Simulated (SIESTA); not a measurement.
**Al: 7 runs along one coordinate**

System: Al (Fm-3m, 1 atom in the cell).
Method: Kohn-Sham DFT of a periodic cell, PBE, PseudoDojo 0.4 standard, converted to PSML, no spin polarisation (SIESTA 5.4.2).

The 7 runs differ only in the geometry, by an even scaling of the cell at fixed fractional positions. The structure derives from an entry of the Crystallography Open Database.

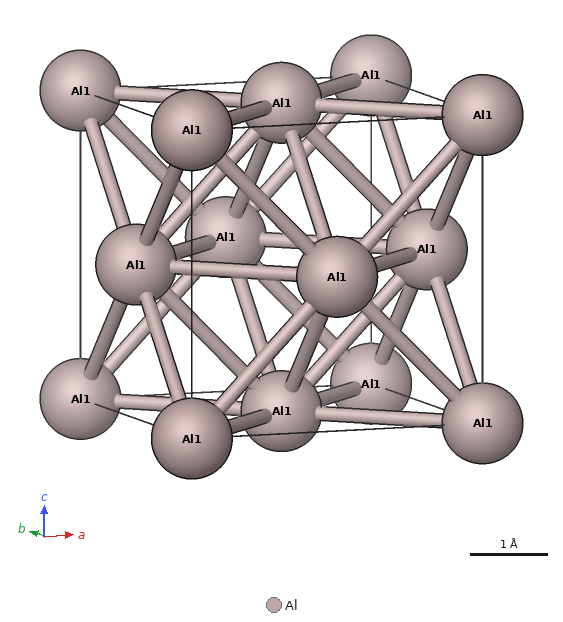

Figure 1. The structure of run 4 (ball-and-stick view of the cell 4 times as large as that of the calculation, set on its symmetry axes, seen slightly off an axis; atoms are numbered from 1 in the order of the input). An atom can appear more than once, as a periodic image.

**Input file of run 4**
```
SystemName                      Aluminum
SystemLabel                     Al
NumberOfSpecies                 1
NumberOfAtoms                   1
%block ChemicalSpeciesLabel
  1  13 Al
%endblock ChemicalSpeciesLabel

UseStructFile                   true

%block kgrid.MonkhorstPack
   11   0   0  0.0
    0  11   0  0.0
    0   0  11  0.0
%endblock kgrid.MonkhorstPack
XC.Functional                   GGA
XC.Authors                      PBE
PAO.BasisSize                   DZP
PAO.EnergyShift                 0.003 Ry
Mesh.Cutoff                     500 Ry
OccupationFunction              FD
ElectronicTemperature           0.05 eV
MaxSCFIterations                120
SCF.MustConverge                false
SCF.Mixer.Method                Pulay
SCF.Mixer.Weight                0.25
SCF.Mixer.History               8
SCF.DM.Tolerance                5.0e-05
SCF.H.Tolerance                 1.0e-03 eV
WriteForces                     true
Charge.Mulliken                 end
```

**File Al.STRUCT_IN of run 4**
```
   0.0000000000     2.0248050000     2.0248050000
   2.0248050000     0.0000000000     2.0248050000
   2.0248050000     2.0248050000     0.0000000000
1
1  13    0.0000000000     0.0000000000     0.0000000000
```

Command:
```bash
siesta < Al.fdf > Al.out 2>&1
```

Lattice vectors (Å) and fractional positions of run 4:
```
   0.000000    2.024805    2.024805
   2.024805    0.000000    2.024805
   2.024805    2.024805    0.000000
Al  0.000000  0.000000  0.000000
```

Run 5 differs from it as follows:
```diff
-   0.0000000000     2.0248050000     2.0248050000
-   2.0248050000     0.0000000000     2.0248050000
-   2.0248050000     2.0248050000     0.0000000000
+   0.0000000000     2.0382146954     2.0382146954
+   2.0382146954     0.0000000000     2.0382146954
+   2.0382146954     2.0382146954     0.0000000000
```

**Results, with one run withheld**

| run | volume per atom (Å³) | free energy per atom, from the lowest run given (meV) | pressure (GPa) |
| --- | --- | --- | --- |
| 1 | 15.607 | 14.04 | 5.36 |
| 2 | 15.939 | 5.30 | 3.17 |
| 3 | 16.271 | 0.79 | 1.25 |
| 4 | 16.603 | 0.00 | −0.44 |
| 5 | 16.935 | ? | ? |
| 6 | 17.267 | 8.18 | −3.34 |
| 7 | 17.599 | 16.34 | −4.49 |

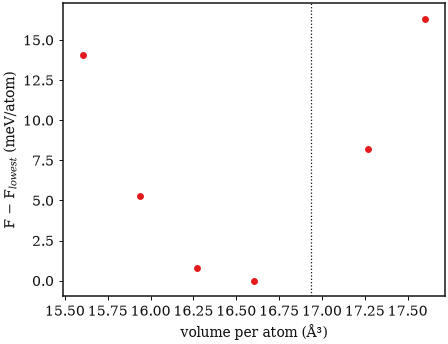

Figure 2. Free energy per atom of the runs given; the dotted line marks run 5.

What should run 5 give?

A cubic polynomial in V^(−2/3) (the Birch–Murnaghan form), fitted to the 6 runs given, misses them by at most 0.02 meV per atom. With x = V^(−2/3) − 0.15415 Å⁻², it reads F = −0.11481 − 79.579 x + 4.032e+05 x² + 1.1706e+06 x³ (meV per atom). At run 5 it gives 2.61 meV per atom, and the run itself gives 2.58. The slope of the fit gives a pressure −dF/dV of −1.99 GPa there, and the run prints −2.00 GPa. The fit has its minimum at 16.507 Å³ per atom, where V d²F/dV² gives 82.8 GPa: the bulk modulus at this level, since symmetry fixes the shape and the positions.

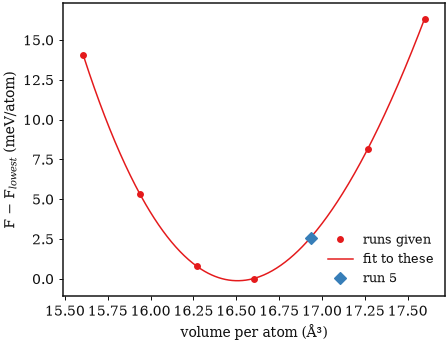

Figure 3. The fit and the withheld run.

**Some lines of the output (run 5)**
```
[...]
outcell: Cell volume (Ang**3)        :     16.9348
stepf: Fermi-Dirac step function
siesta: Etot    =       -63.005087
siesta: FreeEng =       -63.009098
        iscf     Eharris(eV)        E_KS(eV)     FreeEng(eV)     dDmax    Ef(eV) dHmax(eV)
siesta: E_KS(eV) =              -63.0061
siesta: E_KS - E_eggbox =       -63.0061
siesta: Etot    =       -63.006084
siesta: FreeEng =       -63.010124
siesta:         Fermi =      -5.723980
siesta: Cell volume =         16.934789 Ang**3
    Orbital volume contribution        =           1.855988 eV
```

Notes: Points of doubt noted for this run: mulliken charges mean little with such far-reaching orbitals. With a small basis of atomic orbitals these values can differ much from converged plane-wave results.

Run times: 7 timed runs behind this (PBE single point) needed 29 to 36 s of wall time each (median 31 s), on one thread of Arm Neoverse V1. The hosts were shared with other jobs.
